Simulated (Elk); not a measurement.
Run report: MnCl2, single-point calculation (part 2 of 2)

MnCl2 (3 atoms in the cell); DFT, PBE, all-electron APW+lo, Dirac cores, scalar-relativistic bands, spin-polarised (Elk 11.2.3 (patched build)); R·Gmax 7.5, 8×8×8 k-mesh, collinear spins. The structure derives from an entry of the Crystallography Open Database. It belongs to a series of runs on one base structure; here: magnetic structure factors without spin-orbit coupling, Elk.

Geometry of the input (Å; fractional positions):
```
1.8430  1.0641  5.8233
-1.8430  1.0641  5.8233
0.0000  -2.1281  5.8233
Mn 0.0000  0.0000  0.0000
Cl 0.2500  0.2500  0.2500
Cl 0.7500  0.7500  0.7500
```

INFO.OUT, continued
```
Charges :
 core                        :    30.00000000
 valence                     :    29.00000000
 interstitial                :    4.666977634
 muffin-tins (core leakage)
  species : 1 (Mn)
   atom 1                    :    23.36548317     ( -0.7653080818E-06)
  species : 2 (Cl)
   atom 1                    :    15.48376960     (  0.2232153063E-04)
   atom 2                    :    15.48376960     (  0.2232153063E-04)
 total in muffin-tins        :    54.33302237
 total calculated charge     :    58.99937435
 total charge                :    59.00000000
 error                       :   0.6256471189E-03

Moments :
 interstitial                :   0.3135919794
 muffin-tins
  species : 1 (Mn)
   atom 1                    :    4.344408246
  species : 2 (Cl)
   atom 1                    :   0.1537120356
   atom 2                    :   0.1537120356
 total in muffin-tins        :    4.651832317
 total moment                :    4.965424296

RMS change in Kohn-Sham potential (target) :    1.592219136     (  0.1000000000E-05)
Absolute change in total energy (target)   :    2.434578500     (  0.1000000000E-04)

[... loops left out ...]

┌──────────────────┐
│ Loop number : 16 │
└──────────────────┘

Energies :
 Fermi                       :     0.11391115982403
 sum of occupied eigenvalues :     -1199.4355609755
 electron kinetic            :      2100.8507308052
 core electron kinetic       :      1943.6530865295
 Coulomb                     :     -4073.8477210537
 Coulomb potential           :     -3159.3921384803
 nuclear-nuclear             :     -286.89571671190
 electron-nuclear            :     -4421.0238370622
 Hartree                     :      634.07183272040
 Madelung                    :     -2494.1516518136
 xc potential                :     -140.50823544607
 xc effective B-field        :    -0.38610296457690
 external B-field            :      0.0000000000000
 exchange                    :     -106.33879624671
 correlation                 :     -2.4374537591453
 electron entropic           :    -0.20007447141934E-06
 total energy                :     -2081.7732404545
 (external B-field energy excluded from total)

Charges :
 core                        :    30.00000000
 valence                     :    29.00000000
 interstitial                :    4.685340080
 muffin-tins (core leakage)
  species : 1 (Mn)
   atom 1                    :    23.31110388     ( -0.7653079450E-06)
  species : 2 (Cl)
   atom 1                    :    15.50177802     (  0.2253914725E-04)
   atom 2                    :    15.50177802     (  0.2253914725E-04)
 total in muffin-tins        :    54.31465992
 total calculated charge     :    58.99929264
 total charge                :    59.00000000
 error                       :   0.7073574370E-03

Moments :
 interstitial                :   0.3104084972
 muffin-tins
  species : 1 (Mn)
   atom 1                    :    4.482129253
  species : 2 (Cl)
   atom 1                    :   0.1037781508
   atom 2                    :   0.1037781508
 total in muffin-tins        :    4.689685555
 total moment                :    5.000094052

RMS change in Kohn-Sham potential (target) :   0.1449942066E-06 (  0.1000000000E-05)
Absolute change in total energy (target)   :   0.7285282209E-05 (  0.1000000000E-04)

Convergence targets achieved

┌──────────────────┐
│ Loop number : 17 │
└──────────────────┘

Energies :
 Fermi                       :     0.11391120404154
 sum of occupied eigenvalues :     -1199.4355602743
 electron kinetic            :      2100.8507317848
 core electron kinetic       :      1943.6530873316
 Coulomb                     :     -4073.8477215431
 Coulomb potential           :     -3159.3921390867
 nuclear-nuclear             :     -286.89571671190
 electron-nuclear            :     -4421.0238373549
 Hartree                     :      634.07183252370
 Madelung                    :     -2494.1516519998
 xc potential                :     -140.50823506948
 xc effective B-field        :    -0.38610287395850
 external B-field            :      0.0000000000000
 exchange                    :     -106.33879620269
 correlation                 :     -2.4374537624637
 electron entropic           :    -0.20007202609559E-06
 total energy                :     -2081.7732399235
 (external B-field energy excluded from total)

Charges :
 core                        :    30.00000000
 valence                     :    29.00000000
 interstitial                :    4.685339943
 muffin-tins (core leakage)
  species : 1 (Mn)
   atom 1                    :    23.31110395     ( -0.7653079148E-06)
  species : 2 (Cl)
   atom 1                    :    15.50177806     (  0.2253914776E-04)
   atom 2                    :    15.50177806     (  0.2253914776E-04)
 total in muffin-tins        :    54.31466006
 total calculated charge     :    58.99929264
 total charge                :    59.00000000
 error                       :   0.7073588294E-03

Moments :
 interstitial                :   0.3104087773
 muffin-tins
  species : 1 (Mn)
   atom 1                    :    4.482128716
  species : 2 (Cl)
   atom 1                    :   0.1037782792
   atom 2                    :   0.1037782792
 total in muffin-tins        :    4.689685274
 total moment                :    5.000094052

┌──────────────────────────────┐
│ Self-consistent loop stopped │
└──────────────────────────────┘

Wrote STATE.OUT
```

File SYMCRYS.OUT
```
(translation vectors and rotation matrices are in lattice coordinates)

  12 : nsymcrys

Crystal symmetry :    1
 spatial translation :
   0.000000000       0.000000000       0.000000000
 spatial rotation :
   1   0   0
   0   1   0
   0   0   1
 global spin rotation :
   1   0   0
   0   1   0
   0   0   1

Crystal symmetry :    2
 spatial translation :
   0.000000000       0.000000000       0.000000000
 spatial rotation :
  -1   0   0
   0  -1   0
   0   0  -1
 global spin rotation :
   1   0   0
   0   1   0
   0   0   1

Crystal symmetry :    3
 spatial translation :
   0.000000000       0.000000000       0.000000000
 spatial rotation :
   0  -1   0
  -1   0   0
   0   0  -1
 global spin rotation :
   1   0   0
   0   1   0
   0   0   1

Crystal symmetry :    4
 spatial translation :
   0.000000000       0.000000000       0.000000000
 spatial rotation :
   0  -1   0
   0   0  -1
  -1   0   0
 global spin rotation :
   1   0   0
   0   1   0
   0   0   1

Crystal symmetry :    5
 spatial translation :
   0.000000000       0.000000000       0.000000000
 spatial rotation :
   0   0  -1
  -1   0   0
   0  -1   0
 global spin rotation :
   1   0   0
   0   1   0
   0   0   1

Crystal symmetry :    6
 spatial translation :
   0.000000000       0.000000000       0.000000000
 spatial rotation :
   0   0  -1
   0  -1   0
  -1   0   0
 global spin rotation :
   1   0   0
   0   1   0
   0   0   1

Crystal symmetry :    7
 spatial translation :
   0.000000000       0.000000000       0.000000000
 spatial rotation :
   0   0   1
   0   1   0
   1   0   0
 global spin rotation :
   1   0   0
   0   1   0
   0   0   1

Crystal symmetry :    8
 spatial translation :
   0.000000000       0.000000000       0.000000000
 spatial rotation :
   0   0   1
   1   0   0
   0   1   0
 global spin rotation :
   1   0   0
   0   1   0
   0   0   1

Crystal symmetry :    9
 spatial translation :
   0.000000000       0.000000000       0.000000000
 spatial rotation :
   0   1   0
   0   0   1
   1   0   0
 global spin rotation :
   1   0   0
   0   1   0
   0   0   1

Crystal symmetry :   10
 spatial translation :
   0.000000000       0.000000000       0.000000000
 spatial rotation :
   0   1   0
   1   0   0
   0   0   1
 global spin rotation :
   1   0   0
   0   1   0
   0   0   1

Crystal symmetry :   11
 spatial translation :
   0.000000000       0.000000000       0.000000000
 spatial rotation :
   1   0   0
   0   0   1
   0   1   0
 global spin rotation :
   1   0   0
   0   1   0
   0   0   1

Crystal symmetry :   12
 spatial translation :
   0.000000000       0.000000000       0.000000000
 spatial rotation :
  -1   0   0
   0   0  -1
   0  -1   0
 global spin rotation :
   1   0   0
   0   1   0
   0   0   1
```

File LINENGY.OUT
```
Species : 1 (Mn), atom : 1
 APW functions :
  l = 0, energy derivative = 0 :   0.1500000000
  l = 1, energy derivative = 0 :   0.1500000000
  l = 2, energy derivative = 0 :   0.1500000000
  l = 3, energy derivative = 0 :   0.1500000000
  l = 4, energy derivative = 0 :   0.1500000000
  l = 5, energy derivative = 0 :   0.1500000000
  l = 6, energy derivative = 0 :   0.1500000000
  l = 7, energy derivative = 0 :   0.1500000000
  l = 8, energy derivative = 0 :   0.1500000000
  l = 9, energy derivative = 0 :   0.1500000000
 local-orbital functions :
  l.o. = 1, l = 0, energy derivative = 0 :   0.1500000000
  l.o. = 1, l = 0, energy derivative = 1 :   0.1500000000
  l.o. = 2, l = 1, energy derivative = 0 :   0.1500000000
  l.o. = 2, l = 1, energy derivative = 1 :   0.1500000000
  l.o. = 3, l = 2, energy derivative = 0 :   0.1500000000
  l.o. = 3, l = 2, energy derivative = 1 :   0.1500000000
  l.o. = 4, l = 0, energy derivative = 0 :   0.1500000000
  l.o. = 4, l = 0, energy derivative = 0 :   -2.803544659
  l.o. = 5, l = 1, energy derivative = 0 :   0.1500000000
  l.o. = 5, l = 1, energy derivative = 0 :   -1.656226005
  l.o. = 6, l = 2, energy derivative = 0 :   0.1500000000
  l.o. = 6, l = 2, energy derivative = 0 :   0.1204827636
  l.o. = 7, l = 2, energy derivative = 0 :   0.1500000000
  l.o. = 7, l = 2, energy derivative = 1 :   0.1500000000
  l.o. = 7, l = 2, energy derivative = 2 :   0.1500000000

Species : 2 (Cl), atom : 1
 APW functions :
  l = 0, energy derivative = 0 :   0.1500000000
  l = 1, energy derivative = 0 :   0.1500000000
  l = 2, energy derivative = 0 :   0.1500000000
  l = 3, energy derivative = 0 :   0.1500000000
  l = 4, energy derivative = 0 :   0.1500000000
  l = 5, energy derivative = 0 :   0.1500000000
  l = 6, energy derivative = 0 :   0.1500000000
  l = 7, energy derivative = 0 :   0.1500000000
  l = 8, energy derivative = 0 :   0.1500000000
  l = 9, energy derivative = 0 :   0.1500000000
 local-orbital functions :
  l.o. = 1, l = 0, energy derivative = 0 :   0.1500000000
  l.o. = 1, l = 0, energy derivative = 1 :   0.1500000000
  l.o. = 2, l = 1, energy derivative = 0 :   0.1500000000
  l.o. = 2, l = 1, energy derivative = 1 :   0.1500000000
  l.o. = 3, l = 0, energy derivative = 0 :   0.1500000000
  l.o. = 3, l = 0, energy derivative = 0 :  -0.3162203454
  l.o. = 4, l = 2, energy derivative = 0 :   0.3000000000
  l.o. = 4, l = 2, energy derivative = 1 :   0.3000000000
  l.o. = 5, l = 2, energy derivative = 0 :   0.3000000000
  l.o. = 5, l = 2, energy derivative = 1 :   0.3000000000
  l.o. = 5, l = 2, energy derivative = 2 :   0.3000000000

Species : 2 (Cl), atom : 2
 APW functions :
  l = 0, energy derivative = 0 :   0.1500000000
  l = 1, energy derivative = 0 :   0.1500000000
  l = 2, energy derivative = 0 :   0.1500000000
  l = 3, energy derivative = 0 :   0.1500000000
  l = 4, energy derivative = 0 :   0.1500000000
  l = 5, energy derivative = 0 :   0.1500000000
  l = 6, energy derivative = 0 :   0.1500000000
  l = 7, energy derivative = 0 :   0.1500000000
  l = 8, energy derivative = 0 :   0.1500000000
  l = 9, energy derivative = 0 :   0.1500000000
 local-orbital functions :
  l.o. = 1, l = 0, energy derivative = 0 :   0.1500000000
  l.o. = 1, l = 0, energy derivative = 1 :   0.1500000000
  l.o. = 2, l = 1, energy derivative = 0 :   0.1500000000
  l.o. = 2, l = 1, energy derivative = 1 :   0.1500000000
  l.o. = 3, l = 0, energy derivative = 0 :   0.1500000000
  l.o. = 3, l = 0, energy derivative = 0 :  -0.3162203454
  l.o. = 4, l = 2, energy derivative = 0 :   0.3000000000
  l.o. = 4, l = 2, energy derivative = 1 :   0.3000000000
  l.o. = 5, l = 2, energy derivative = 0 :   0.3000000000
  l.o. = 5, l = 2, energy derivative = 1 :   0.3000000000
  l.o. = 5, l = 2, energy derivative = 2 :   0.3000000000
```

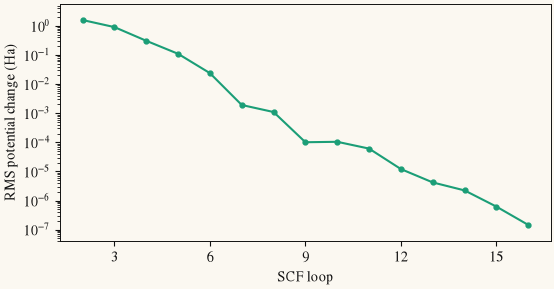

Fig. 1: Convergence of the self-consistent field: RMS potential change against the SCF loop. The residual falls almost steadily, with no more than small rises.

The Elk run behind this (3 atoms in its input) needed 1.9 min (wall time) on 2 threads of Arm Neoverse V2. Command: `OMP_NUM_THREADS=2 elk`. The host was shared with other jobs, which can slow a run.
